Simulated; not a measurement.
# Al$_{2}$Cu: geometry relaxation (part 2 of 2)

The same run, continued: Al$_{2}$Cu (6 atoms in the cell); DFT r2SCAN, scalar-relativistic, plane waves, PAW, no spin polarisation; cutoff 500 eV, 10×10×6 k-mesh, Gaussian smearing of 0.1 eV. The structure derives from a Materials Project entry. It belongs to a series of runs on one base structure; here: uniaxial strain along c, a, b and atoms relaxed: -4.0 %.

Geometry of the input (Å; fractional positions):
```
2.8957  2.8957  0.0000
-2.8957  2.8957  0.0000
0.0000  0.0000  5.5048
Al 0.5000  -0.0000  0.2500
Al -0.0000  0.5000  0.2500
Al -0.0000  0.5000  0.7500
Al 0.5000  -0.0000  0.7500
Cu 0.0000  0.0000  0.5000
Cu 0.5000  0.5000  0.0000
```

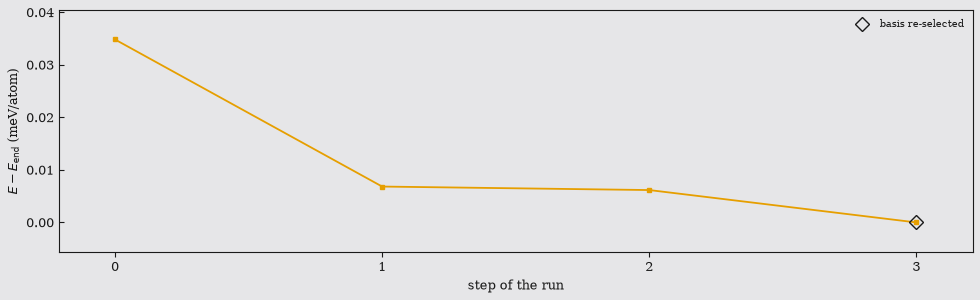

*Progress of the relaxation, step by step (the first geometry is step 0 here and step 1 in the log).*

No atom moves by more than 0.005 Å relative to the cell. The volume changes by +0.2 %, with a = b 4.095 → 4.100 Å (+0.1 %), c stays at 5.505 Å. The space group stays I4/mmm (No. 139). After 2 geometry steps the energy has fallen by next to nothing (0.0 meV per atom). All forces vanish by symmetry, so only the cell relaxes. Pressure: 2.46 GPa at the start and 2.20 GPa at the end. A last SCF at the same geometry on a re-selected plane-wave basis shifts the energy by next to nothing (0.0 meV per atom). (Atoms are counted from 1 in the order of the input.)

```
basis re-selected at this cell: Δ(F+E_penalty+E_count) = -3.690e-5 eV, ΔP = +0.000 GPa vs the last step (what re-selecting the basis moved, of the pressure what is left beyond the Pulay correction that the steps carried, after the strain that the cell walked since its last selection, with what the two solves' SCF thresholds leave and, on support functions, any second-order correction that the steps lacked; it is no measure of the basis error at this ecutwfc). This SCF's stress stands 1.07e-3 GPa from its target on what of the cell is left free (relax.cell.stress_tol is 1.50e-2 GPa) and its largest allowed force component is 2.37e-17 eV/Å (relax.f_tol is 8.00e-3 eV/Å): within both
SCF converged after 7 iterations
Free energy (F): -15425.339412 eV
Harris-Foulkes:  -15425.339412 eV  (|F-HF|=1.82e-12)
Internal energy: -15425.333898 eV  (E = F + TS)
E sigma→0 (E₀):  -15425.336655 eV
Entropy (-TS):   -0.005514 eV (-0.919 meV/atom)
Fermi energy:    9.570215 eV
--- Per-component energies (eV) ---
  E_band       = -1027.153425
  E_kinetic    = 694.634765
  E_local      = -11739.477194  (includes V_loc(G=0)·N_el)
  E_nonlocal   = 808.918157
  E_hartree    = 5265.140238
  E_xc         = -318.545193
  E_vxc        = -381.321689  (∫ρ·V_xc dr)
  E_paw        = -5231.817359  (= ΣΔE_a)
  E_vpaw       = -964.551497  (= ΣTr[D̂ρ^β])
  E_aug_tail   = 0.000290  (compensation charges beyond the density's cutoff)
  E_vtau       = 24.363381  (kinetic-family band-sum trace: ∫τ·v_τ [+ j·A + Jᵃ·Aᵃ] dr)
  E_ewald      = -4903.344956
  E_core_change = -0.842648  (= ΣΔE_core)
  E_smearing   = -0.005514  (= −TS)
  E_closure    = 0.000000  (closes the sum)
  Σ components = -15425.339412   (vs F -15425.339412, Δ=0.00e0)
--- Forces (eV/Å), atoms counted from 1 ---
  atom   1  Al     0.00000000     0.00000000    -0.00000000
  atom   2  Al    -0.00000000     0.00000000     0.00000000
  atom   3  Al     0.00000000     0.00000000    -0.00000000
  atom   4  Al    -0.00000000     0.00000000     0.00000000
  atom   5  Cu    -0.00000000    -0.00000000    -0.00000000
  atom   6  Cu    -0.00000000    -0.00000000     0.00000000
  max |Σ_I F_I| component: 6.94e-18 eV/Å
--- Stress (GPa, compression-positive) ---
        0.001068       0.000000       0.000000
       -0.000000       0.001068      -0.000000
        0.000000      -0.000000       6.602284
  P = ⅓ Tr σ = 2.2015 GPa (22.015 kbar)
--- Band table (eV; the first three rows and the last of 84) ---
  k-point 0: bands = ["-108.2619", "-108.2619", "-64.0612", "-64.0612", "-64.0611", "-64.0611", "-64.0298", "-64.0296", "-1.3892", "3.3523", "3.5227", "4.0393", "4.7308", "4.7822", "4.7822", "5.2946", "5.3496", "5.3496", "5.3972", "5.5064", "5.7299", "7.1241", "7.1241", "9.8041", "11.1107", "12.3645", "12.4371", "12.4371", "12.8442", "12.9814", "12.9814"]
  k-point 1: bands = ["-108.2619", "-108.2619", "-64.0612", "-64.0612", "-64.0611", "-64.0611", "-64.0298", "-64.0296", "-1.2459", "2.0689", "4.0863", "4.5830", "4.6858", "4.7999", "4.7999", "5.2674", "5.2674", "5.3088", "5.3753", "5.4922", "6.2034", "7.3511", "7.3511", "9.8805", "11.1783", "11.1783", "11.2361", "11.8977", "12.3524", "14.4154", "14.4154"]
  k-point 2: bands = ["-108.2619", "-108.2619", "-64.0612", "-64.0612", "-64.0611", "-64.0611", "-64.0297", "-64.0296", "-0.8181", "0.8597", "4.2147", "4.5616", "4.8562", "4.8562", "5.0200", "5.1047", "5.1047", "5.3091", "5.3476", "5.4535", "7.6890", "7.9458", "7.9458", "9.8882", "9.8882", "10.1180", "11.1497", "11.1695", "11.6420", "13.8311", "16.0865"]
  k-point 83: bands = ["-108.2619", "-108.2619", "-64.0612", "-64.0612", "-64.0612", "-64.0612", "-64.0297", "-64.0297", "3.5752", "3.5752", "3.5752", "3.5752", "4.0924", "4.0924", "4.4276", "4.4276", "5.2682", "5.2682", "5.5088", "5.5088", "5.7936", "5.7936", "5.7936", "5.7936", "7.0409", "7.0409", "14.5400", "14.5400", "14.5400", "14.5400", "15.5598"]
--- Relaxed structure (3 steps of the walk, 3 accepted, 1 SCFs on fresh bases) ---
  F+E_penalty+E_count = -15425.33941225 eV   max|allowed force component| = 2.371e-17 eV/Å   (the final SCF, on the basis selected at the relaxed cell)
  cell:  # Å, volume = 92.5334 Å³
    - [2.8991066522759312, 2.8991066522759312, 0.0]
    - [-2.8991066522759312, 2.8991066522759312, 0.0]
    - [0.0, 0.0, 5.504781124]
  atoms:
    - { symbol: Al, position: [0.5, 0.0, 0.25000000000000006] }
    - { symbol: Al, position: [0.0, 0.5, 0.25000000000000006] }
    - { symbol: Al, position: [0.0, 0.5, 0.7500000000000001] }
    - { symbol: Al, position: [0.5, 0.0, 0.7500000000000001] }
    - { symbol: Cu, position: [-4.2352926879556e-37, -8.78180496639995e-37, 0.5000000000000001] }
    - { symbol: Cu, position: [0.5, 0.5, -2.733319881679874e-37] }
```

Trajectory as extended XYZ (Å, eV, eV/Å), 4 frames, from step=1 to step=4
```
6
Lattice="2.8957 2.8957 0.0000 -2.8957 2.8957 0.0000 0.0000 0.0000 5.5048" Properties=species:S:1:pos:R:3:forces:R:3 step=1 energy=-15425.33920 pressure_GPa=2.46
Al    1.4479    1.4479    1.3762    0.0000   0.0000   0.0000
Al   -1.4479    1.4479    1.3762    0.0000   0.0000   0.0000
Al   -1.4479    1.4479    4.1286    0.0000   0.0000   0.0000
Al    1.4479    1.4479    4.1286    0.0000   0.0000   0.0000
Cu    0.0000    0.0000    2.7524    0.0000   0.0000   0.0000
Cu    0.0000    2.8957    0.0000    0.0000   0.0000   0.0000
6
Lattice="2.8982 2.8982 0.0000 -2.8982 2.8982 0.0000 0.0000 0.0000 5.5048" Properties=species:S:1:pos:R:3:forces:R:3 step=2 energy=-15425.33937 pressure_GPa=2.27
Al    1.4491    1.4491    1.3762    0.0000   0.0000   0.0000
Al   -1.4491    1.4491    1.3762    0.0000   0.0000   0.0000
Al   -1.4491    1.4491    4.1286    0.0000   0.0000   0.0000
Al    1.4491    1.4491    4.1286    0.0000   0.0000   0.0000
Cu    0.0000    0.0000    2.7524    0.0000   0.0000   0.0000
Cu    0.0000    2.8982    0.0000    0.0000   0.0000   0.0000
6
Lattice="2.8991 2.8991 0.0000 -2.8991 2.8991 0.0000 0.0000 0.0000 5.5048" Properties=species:S:1:pos:R:3:forces:R:3 step=3 energy=-15425.33937 pressure_GPa=2.20
Al    1.4496    1.4496    1.3762    0.0000   0.0000   0.0000
Al   -1.4496    1.4496    1.3762    0.0000   0.0000   0.0000
Al   -1.4496    1.4496    4.1286    0.0000   0.0000   0.0000
Al    1.4496    1.4496    4.1286    0.0000   0.0000   0.0000
Cu    0.0000    0.0000    2.7524    0.0000   0.0000   0.0000
Cu    0.0000    2.8991    0.0000    0.0000   0.0000   0.0000
6
Lattice="2.8991 2.8991 0.0000 -2.8991 2.8991 0.0000 0.0000 0.0000 5.5048" Properties=species:S:1:pos:R:3:forces:R:3 step=4 energy=-15425.33941 pressure_GPa=2.20
Al    1.4496    1.4496    1.3762    0.0000   0.0000   0.0000
Al   -1.4496    1.4496    1.3762    0.0000   0.0000   0.0000
Al   -1.4496    1.4496    4.1286    0.0000   0.0000   0.0000
Al    1.4496    1.4496    4.1286    0.0000   0.0000   0.0000
Cu    0.0000    0.0000    2.7524    0.0000   0.0000   0.0000
Cu    0.0000    2.8991    0.0000    0.0000   0.0000   0.0000
```

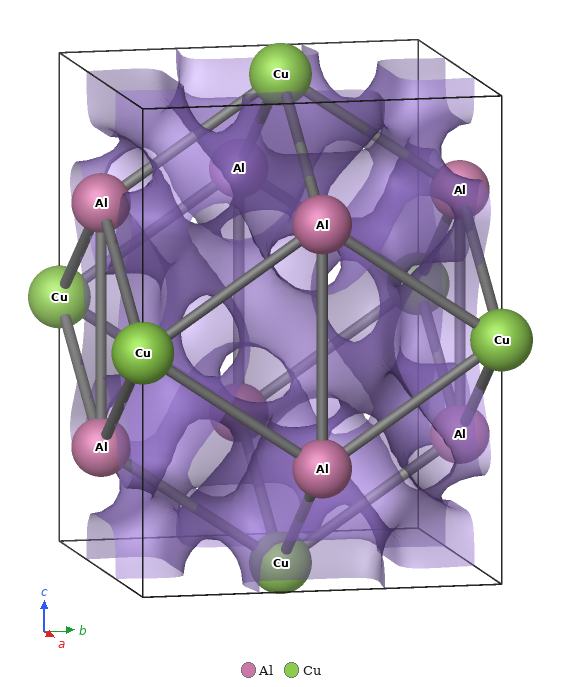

*Isosurface of the electron localisation function at 0.45 (purple), seen slightly off an axis. Only the valence region is drawn (cores and ρ < 0.01 e/Å³ removed). Sticks mark near contacts. The outline is the cell set on symmetry axes.*

The ELF exceeds this value in one network that runs through the whole crystal, counted in one cell of 6 atoms.  Values along some short contacts: Al–Cu (2.47 Å): the ELF peaks at about 0.70 between the atoms. Al–Al (2.75 Å): the ELF peaks at about 0.70 between the atoms. In a PAW calculation such maps are meaningful between the atoms, not at the nuclei.

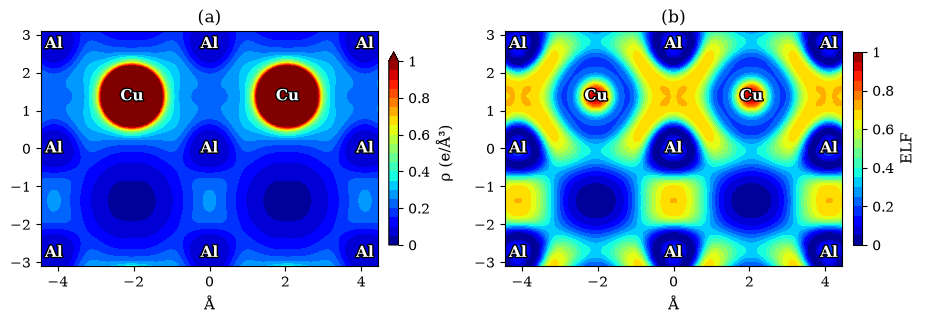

*(a) valence electron density; (b) electron localisation function on the (100) plane of the conventional cell.*

Al–Cu (2.47 Å): the density is about 0.33 e/Å³ at the midpoint; the ELF peaks at about 0.70 between the atoms. Al–Al (2.75 Å): ρ at the midpoint is about 0.27 e/Å³; the ELF peaks at about 0.70 between the atoms. Away from the nuclei the density in this plane falls to 0.02 e/Å³ at its lowest. The strong features right at Cu lie inside the PAW spheres (semicore, d or f shells) and say nothing about bonding.

Summary

- outcome: converged
- space group (tolerance 0.01 Å): I4/mmm (139)
- electrons treated: 50
- free energy: −15425.3394 eV
- Fermi energy: 9.570 eV
- gap on the k-point mesh: none (metallic)
- pressure: 2.20 GPa
- final volume: 92.53 Å³
- largest force (length of the vector) at the end: under 0.001 eV/Å
- final cell: a = 4.100 Å, b = 4.100 Å, c = 5.505 Å, α = 90.00°, β = 90.00°, γ = 90.00°
- hardware: 1 thread of AMD EPYC (Zen 3), 189 GiB of memory available, shared host
- wall time: 4.2 min
- peak memory: 0.7 GiB
